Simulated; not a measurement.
# Co2N: magnetic order and moments

The task, for Co2N: make a base run at the listed cell, then find which magnetic order is lowest, then follow the energy without spin against volume.

Computed with an electronic-structure code (DFT PBE, scalar-relativistic, plane waves, PAW, unless a step's input says otherwise).

## (1) The starting structure

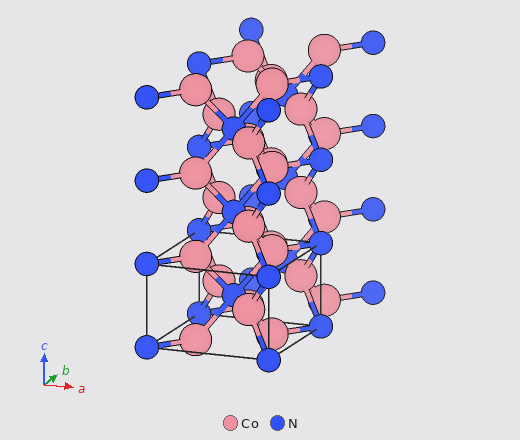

Start, viewed slightly off an axis; cobalt pink, nitrogen blue. 1×2×3 cells are drawn. Atoms on the faces are drawn again on the opposite ones.

As a file:

```
Co N
1.0
     4.34430    0.00000    0.00000
     0.00000    4.60560    0.00000
     0.00000    0.00000    2.85350
Co N
4 2
Direct
  0.73900 0.67500 0.00000
  0.23900 0.82500 0.50000
  0.26100 0.32500 0.00000
  0.76100 0.17500 0.50000
  0.00000 0.00000 0.00000
  0.50000 0.50000 0.50000
```

The structure comes from the Crystallography Open Database; it is used as listed.

## (2) A first look at the start

File input.yaml:

```yaml
crystal:
  lattice:
    - [4.3443, 0.0, 0.0]
    - [0.0, 4.6056, 0.0]
    - [0.0, 0.0, 2.8535]
  atoms:
    - { symbol: Co, position: [0.739, 0.675, 0.0], spin: 3.0 }
    - { symbol: Co, position: [0.239, 0.825, 0.5], spin: 3.0 }
    - { symbol: Co, position: [0.261, 0.325, 0.0], spin: 3.0 }
    - { symbol: Co, position: [0.761, 0.175, 0.5], spin: 3.0 }
    - { symbol: "N", position: [0.0, 0.0, 0.0] }
    - { symbol: "N", position: [0.5, 0.5, 0.5] }
basis:
  ecutwfc: 420
kpoints:
  mp_grid: { grid: [4, 4, 6] }
hamiltonian:
  xc: pbe
scf:
  occupations: { method: gaussian, width: 0.1 }
output:
  forces: true
  stress: true
  eigenvalues: true
  populations: true
magnetization:
  spin_polarized: true
```

On the command line:

```bash
> dft run input.yaml --threads 1 --pin off --max-ram 2560MiB --backend cpu --events-out ev --progress --plain --runs-dir out
```

Standard output (excerpt; [...] marks lines left out):

```text
[...]
WARN: the starting moments were not kept: the SCF closed with an absolute magnetisation of 1.1e-4 μB, where they sum to 12 μB in size (4 sites). That is at most 0.1 of that sum. Measured as dr2_m measures the in/out step, that magnetisation stands 7.5e-9 eV from none, at or under the [...]
SCF converged after 16 iterations
Magnetization: -0.0001 μB (38.9999 up, 39.0001 down)
Absolute magnetization: 0.0001 μB (∫|ρ↑−ρ↓|, with the PAW one-centre terms)
Spin contamination: 0.0000 ħ² per cell (⟨S²⟩ above its minimum at these occupations)
Per-site moments (μB) at R_I (Å): [(-2.4682034984557093e-5, 0.7745904117693473), (-2.4682034984527802e-5, 0.7745904117693472), (-2.468203498469794e-5, 0.7745904117693474), (-2.4682034984453416e-5, 0.7745904117693474), (5.302575637233399e-7, 0.7745904117693473), (5.302575635952913e-7, [...]
Free energy (F): -21272.005679 eV
[...]
E sigma→0 (E₀):  -21271.990018 eV
Entropy (-TS):   -0.031323 eV (-5.221 meV/atom)
Fermi energy:    17.012552 eV
[...]
--- Forces (eV/Å), atoms counted from 1 ---
  atom   1  Co    -0.29362374    -0.04725233    -0.00000000
  atom   2  Co    -0.29362374     0.04725233     0.00000000
  atom   3  Co     0.29362374     0.04725233     0.00000000
  atom   4  Co     0.29362374    -0.04725233    -0.00000000
  atom   5  N      0.00000000    -0.00000000    -0.00000000
  atom   6  N      0.00000000     0.00000000    -0.00000000
[...]
--- Stress (GPa, compression-positive) ---
      -10.561425      -0.000000      -0.000000
       -0.000000     -10.239318       0.000000
       -0.000000       0.000000     -10.639213
  P = ⅓ Tr σ = -10.4800 GPa (-104.800 kbar)
--- Band table (eV; the first three rows and the last of 72) ---
[...]
--- Löwdin populations: 6 sites ---
  site symbol       q [e]    m [muB]
     0     Co     16.4699    -0.0000
     1     Co     16.4699    -0.0000
     2     Co     16.4699    -0.0000
     3     Co     16.4699    -0.0000
     4      N      5.7144    -0.0000
     5      N      5.7144    -0.0000
  spilling = 0.008865 (of n_electrons = 78.000000)
```

It took 30 s on 1 thread of Arm Neoverse V1, shared host; peak memory 0.52 GiB.

Per atom:

```
atom  Löwdin electrons
 Co1             16.47
 Co2             16.47
 Co3             16.47
 Co4             16.47
  N5              5.71
  N6              5.71
```

The Löwdin counts miss 0.69 of the 78 electrons, which the atomic orbitals do not span, so they are no charges.

From the probe: pressure -10.5 GPa, largest force 0.30 eV/Å, gap on this mesh none (metal). By this gap the next run takes a mesh of 8×8×12.

## (3) The base run

File input.yaml:

```yaml
crystal:
  lattice:
    - [4.3443, 0.0, 0.0]
    - [0.0, 4.6056, 0.0]
    - [0.0, 0.0, 2.8535]
  atoms:
    - { symbol: Co, position: [0.739, 0.675, 0.0] }
    - { symbol: Co, position: [0.239, 0.825, 0.5] }
    - { symbol: Co, position: [0.261, 0.325, 0.0] }
    - { symbol: Co, position: [0.761, 0.175, 0.5] }
    - { symbol: "N", position: [0.0, 0.0, 0.0] }
    - { symbol: "N", position: [0.5, 0.5, 0.5] }
basis:
  ecutwfc: 420
kpoints:
  mp_grid: { grid: [8, 8, 12] }
hamiltonian:
  xc: pbe
scf:
  occupations: { method: gaussian, width: 0.1 }
output:
  forces: true
  stress: true
  eigenvalues: true
  populations: true
```

On the command line:

```bash
> dft run input.yaml --threads 1 --pin off --max-ram 2560MiB --backend cpu --events-out ev --progress --plain --runs-dir out
```

Standard output (excerpt; [...] marks lines left out):

```text
Warning: RAYON_NUM_THREADS=1 ignored (pool sized by the plan → 1); use --threads N
[...]
Pseudopotentials: kind: paw
Pseudopotential: Co, paw, valence charge 17, recommended cutoff 420 eV (normal), Co.paw
Pseudopotential: N, paw, valence charge 5, recommended cutoff 420 eV (normal), N.paw
Functional definition: PBE
[...]
Crystal: 6 atoms, lattice volume = 57.093 Å³
Basis set: ecut = 420 eV, 1121 PW (Γ), exchange–correlation on 60×64×40 points (8 copies of the dense FFT grid, shifted against one another)
Bands: 47, of which v1, the nominal top of the filled ones, is band 39 counted from 1 (38 counted from 0)
Symmetry: 8 space group operations
Space group: Pnnm (ITA 58), of the structure as read, at distance tolerance 3.9e-5 Å
k-points: 175 of 768
[...]
SCF iter   1: F=—  HF=-21272.011376 eV  |F-HF|=—  |Δ(HF+E_count)|=         —  Δρ=9.24e-3  dr2=1.92e-2  ethr=1.77e-3  ⟨swp⟩=6.2  Hψ=26862  notcnv=0
[...]
Free energy (F): -21272.007704 eV
[...]
E sigma→0 (E₀):  -21271.991553 eV
Entropy (-TS):   -0.032302 eV (-5.384 meV/atom)
Fermi energy:    17.009717 eV
[...]
--- Forces (eV/Å), atoms counted from 1 ---
  atom   1  Co    -0.30278474    -0.06544640    -0.00000000
  atom   2  Co    -0.30278474     0.06544640     0.00000000
  atom   3  Co     0.30278474     0.06544640     0.00000000
  atom   4  Co     0.30278474    -0.06544640    -0.00000000
  atom   5  N      0.00000000    -0.00000000    -0.00000000
  atom   6  N     -0.00000000    -0.00000000    -0.00000000
[...]
--- Stress (GPa, compression-positive) ---
      -10.811191      -0.000000      -0.000000
       -0.000000     -10.133806       0.000000
       -0.000000       0.000000     -10.487908
  P = ⅓ Tr σ = -10.4776 GPa (-104.776 kbar)
--- Band table (eV; the first three rows and the last of 175) ---
[...]
--- Löwdin populations: 6 sites ---
  site symbol       q [e]
     0     Co     16.4703
     1     Co     16.4703
     2     Co     16.4703
     3     Co     16.4703
     4      N      5.7146
     5      N      5.7146
  spilling = 0.008840 (of n_electrons = 78.000000)
```

Run time: 29 s. Hardware: 1 thread of Arm Neoverse V1, shared host; peak memory 0.59 GiB.

Site by site:

```
atom  Löwdin electrons
 Co1             16.47
 Co2             16.47
 Co3             16.47
 Co4             16.47
  N5              5.71
  N6              5.71
```

The Löwdin counts miss 0.69 of the 78 electrons, which the atomic orbitals do not span, so they are no charges.

Read-out: -3545.3319 eV/atom at zero smearing, pressure -10.48 GPa, largest force 0.310 eV/Å and no gap on the mesh.

## (4) Start: large parallel starting moments

File input.yaml:

```yaml
crystal:
  lattice:
    - [4.3443, 0.0, 0.0]
    - [0.0, 4.6056, 0.0]
    - [0.0, 0.0, 2.8535]
  atoms:
    - { symbol: Co, position: [0.739, 0.675, 0.0], spin: 4.5 }
    - { symbol: Co, position: [0.239, 0.825, 0.5], spin: 4.5 }
    - { symbol: Co, position: [0.261, 0.325, 0.0], spin: 4.5 }
    - { symbol: Co, position: [0.761, 0.175, 0.5], spin: 4.5 }
    - { symbol: "N", position: [0.0, 0.0, 0.0] }
    - { symbol: "N", position: [0.5, 0.5, 0.5] }
basis:
  ecutwfc: 420
kpoints:
  mp_grid: { grid: [8, 8, 12] }
hamiltonian:
  xc: pbe
scf:
  occupations: { method: gaussian, width: 0.1 }
  lower_state_search: "off"
output:
  forces: true
  stress: true
  eigenvalues: true
  populations: true
magnetization:
  spin_polarized: true
```

On the command line:

```bash
> dft run input.yaml --threads 1 --pin off --max-ram 2560MiB --backend cpu --events-out ev --progress --plain --runs-dir out
```

Standard output (excerpt; [...] marks lines left out):

```text
Warning: RAYON_NUM_THREADS=1 ignored (pool sized by the plan → 1); use --threads N
[...]
[... 4 set-up lines as earlier in the session ...]
[...]
Crystal: 6 atoms, lattice volume = 57.093 Å³
Basis set: ecut = 420 eV, 1121 PW (Γ), exchange–correlation on 60×64×40 points (8 copies of the dense FFT grid, shifted against one another)
Bands: 58, of which v1, the nominal top of the filled ones, is band 39 counted from 1 (38 counted from 0)
[... 2 set-up lines as earlier in the session ...]
Magnetic group: BNS 58.393 (UNI 491), of the structure as read, at distance tolerance 3.9e-5 Å
k-points: 175 of 768
[...]
Starting moments: Σ|m| = 18 μB on 4 of 6 sites
[...]
WARN: the starting moments were not kept: the SCF closed with an absolute magnetisation of 3.5e-4 μB, where they sum to 18 μB in size (4 sites). That is at most 0.1 of that sum. Measured as dr2_m measures the in/out step, that magnetisation stands 7.5e-8 eV from none, at or under the [...]
Free energy (F): -21272.007704 eV
[...]
E sigma→0 (E₀):  -21271.991553 eV
Entropy (-TS):   -0.032303 eV (-5.384 meV/atom)
Fermi energy:    17.009768 eV
[...]
--- Forces (eV/Å), atoms counted from 1 ---
  atom   1  Co    -0.30280313    -0.06543326    -0.00000000
  atom   2  Co    -0.30280313     0.06543326     0.00000000
  atom   3  Co     0.30280313     0.06543326     0.00000000
  atom   4  Co     0.30280313    -0.06543326    -0.00000000
  atom   5  N     -0.00000000     0.00000000    -0.00000000
  atom   6  N      0.00000000    -0.00000000    -0.00000000
[...]
--- Stress (GPa, compression-positive) ---
      -10.811858      -0.000000      -0.000000
       -0.000000     -10.134198       0.000000
       -0.000000       0.000000     -10.488479
  P = ⅓ Tr σ = -10.4782 GPa (-104.782 kbar)
--- Band table (eV; the first three rows and the last of 350) ---
[...]
--- Löwdin populations: 6 sites ---
  site symbol       q [e]    m [muB]
     0     Co     16.4703     0.0001
     1     Co     16.4703     0.0001
     2     Co     16.4703     0.0001
     3     Co     16.4703     0.0001
     4      N      5.7146     0.0000
     5      N      5.7146     0.0000
  spilling = 0.008840 (of n_electrons = 78.000000)
```

It took 3.2 min on 1 thread of Arm Neoverse V1, shared host; peak memory 0.93 GiB.

This run gives -3545.3319 eV/atom at zero smearing, pressure -10.48 GPa, largest force 0.310 eV/Å and no gap on the mesh. The moments have vanished. The log warns that the starting moments were lost.

## (5) Magnetic start: antiferromagnetic in the cell, signs ++--

Changes to input.yaml since step 4:

```diff
@@ -6,6 +6,6 @@
   atoms:
-    - { symbol: Co, position: [0.739, 0.675, 0.0], spin: 4.5 }
-    - { symbol: Co, position: [0.239, 0.825, 0.5], spin: 4.5 }
-    - { symbol: Co, position: [0.261, 0.325, 0.0], spin: 4.5 }
-    - { symbol: Co, position: [0.761, 0.175, 0.5], spin: 4.5 }
+    - { symbol: Co, position: [0.739, 0.675, 0.0], spin: 3.0 }
+    - { symbol: Co, position: [0.239, 0.825, 0.5], spin: 3.0 }
+    - { symbol: Co, position: [0.261, 0.325, 0.0], spin: -3.0 }
+    - { symbol: Co, position: [0.761, 0.175, 0.5], spin: -3.0 }
     - { symbol: "N", position: [0.0, 0.0, 0.0] }
```

On the command line:

```bash
> dft run input.yaml --threads 1 --pin off --max-ram 2560MiB --backend cpu --events-out ev --progress --plain --runs-dir out
```

Standard output (excerpt; [...] marks lines left out):

```text
Warning: RAYON_NUM_THREADS=1 ignored (pool sized by the plan → 1); use --threads N
[...]
[... 4 set-up lines as earlier in the session ...]
[...]
Crystal: 6 atoms, lattice volume = 57.093 Å³
Basis set: ecut = 420 eV, 1121 PW (Γ), exchange–correlation on 60×64×40 points (8 copies of the dense FFT grid, shifted against one another)
Bands: 54, of which v1, the nominal top of the filled ones, is band 39 counted from 1 (38 counted from 0)
Symmetry: 4 space group operations
Space group: Pmn21 (ITA 31), of the structure as read, at distance tolerance 3.9e-5 Å
Magnetic group: BNS 58.395 (UNI 493), of the structure as read, at distance tolerance 3.9e-5 Å
k-points: 175 of 768 (time reversal used)
[...]
Starting moments: Σ|m| = 12 μB on 4 of 6 sites
Starting magnetic order: antiferromagnet; an inversion exchanges its spin sublattices: spin-degenerate at every k-point
[...]
WARN: the starting moments were not kept: the SCF closed with an absolute magnetisation of 6.2e-5 μB, where they sum to 12 μB in size (4 sites). That is at most 0.1 of that sum. Measured as dr2_m measures the in/out step, that magnetisation stands 3.5e-9 eV from none, at or under the [...]
Free energy (F): -21272.007704 eV
[...]
E sigma→0 (E₀):  -21271.991553 eV
Entropy (-TS):   -0.032303 eV (-5.384 meV/atom)
Fermi energy:    17.009763 eV
[...]
--- Forces (eV/Å), atoms counted from 1 ---
  atom   1  Co    -0.30280949    -0.06544231     0.00000000
  atom   2  Co    -0.30280949     0.06544231     0.00000000
  atom   3  Co     0.30279864     0.06542564    -0.00000000
  atom   4  Co     0.30279864    -0.06542564    -0.00000000
  atom   5  N      0.00001142    -0.00004477    -0.00000000
  atom   6  N      0.00001142     0.00004477    -0.00000000
[...]
--- Stress (GPa, compression-positive) ---
      -10.811816       0.000000       0.000000
        0.000000     -10.134154      -0.000000
        0.000000      -0.000000     -10.488427
  P = ⅓ Tr σ = -10.4781 GPa (-104.781 kbar)
--- Band table (eV; the first three rows and the last of 350) ---
[...]
--- Löwdin populations: 6 sites ---
  site symbol       q [e]    m [muB]
     0     Co     16.4703     0.0000
     1     Co     16.4703     0.0000
     2     Co     16.4703     0.0000
     3     Co     16.4703     0.0000
     4      N      5.7146     0.0000
     5      N      5.7146     0.0000
  spilling = 0.008840 (of n_electrons = 78.000000)
```

Wall time 5.5 min (1 thread of Arm Neoverse V1, shared host); peak memory 0.96 GiB.

This run gives -3545.3319 eV/atom at zero smearing, pressure -10.48 GPa, largest force 0.310 eV/Å and no gap on the mesh. The moments have vanished. The log warns that the starting moments were lost.

## (6) The magnetic starts in order of energy

All runs keep the base geometry. Signs run over the atoms with starting moments. Energies are extrapolated to zero smearing. The moments by site are integrated in spheres around the atoms, sized by the neighbour distance.

```
                                    start                    ends  energy above the lowest (meV/atom)  site moments (μB)  gap on the mesh (eV)  pressure (GPa)  CPU time
                                  no spin  non-magnetic (imposed)                                0.00               none                 metal           -10.5      29 s
          large parallel starting moments            non-magnetic                                0.00     none over 0.05                 metal           -10.5   3.2 min
antiferromagnetic in the cell, signs ++--            non-magnetic                                0.00     none over 0.05                 metal           -10.5   5.5 min
```

(Continued in part 2 of 2.)
